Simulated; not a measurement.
System: TiSi₂, space group Fddd (No. 70).

The given structure:
```xyz
6
Lattice="0.0000 4.1352 4.2796 2.4039 0.0000 4.2796 2.4039 4.1352 0.0000" Properties=species:S:1:pos:R:3 pbc="T T T"
Ti    3.6058    6.2028    6.4194
Ti    2.4039    4.1352    4.2796
Si    1.2019    0.7181    2.1398
Si    1.2019    3.4171    2.1398
Si    2.4039    1.3495    4.2796
Si    2.4039    6.9208    4.2796
```

Calculation: one atom of a crystal moved along a line, all else fixed, by plane-wave density functional theory with PAW datasets, free energies less that of the undisturbed cell; scalar-relativistic. Level: PBE, no spin polarisation.

wave cutoff 420 eV; k mesh 14×14×14; occupations Gaussian; smearing width 0.15 eV; k shift (0, 0, 0) (mesh steps); start relaxed; moved atom 1; direction (0.7071, 0.7071, 0) (Cartesian unit vector).

Predict the energy change against displacement. The displacement takes the values −0.45, −0.27, 0.00, 0.36 Å.

The energy rises on both sides of the starting structure, which is therefore the lowest of these points. The energy change is 1.17 eV/cell at displacement −0.45 Å and 0.73 eV/cell at 0.36 Å; the lowest computed point is at displacement 0.00 Å (0.00 eV/cell), and no other minimum shows among the points.

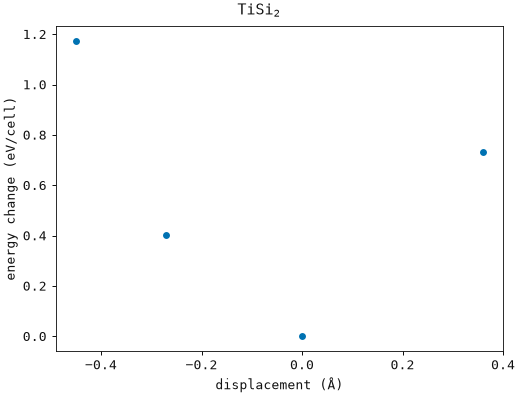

Time and hardware: 4 of the runs behind this (PBE single point; inputs of 6 atoms) took 15 to 84 s of wall time each, on one thread of AMD EPYC 9R45 (Zen 5). Launch command: `dft run input.yaml --threads 1 --pin off --max-ram 2560MiB --backend cpu --events-out ev --progress --plain --runs-dir out`. The hosts were shared, and the program was a development build.
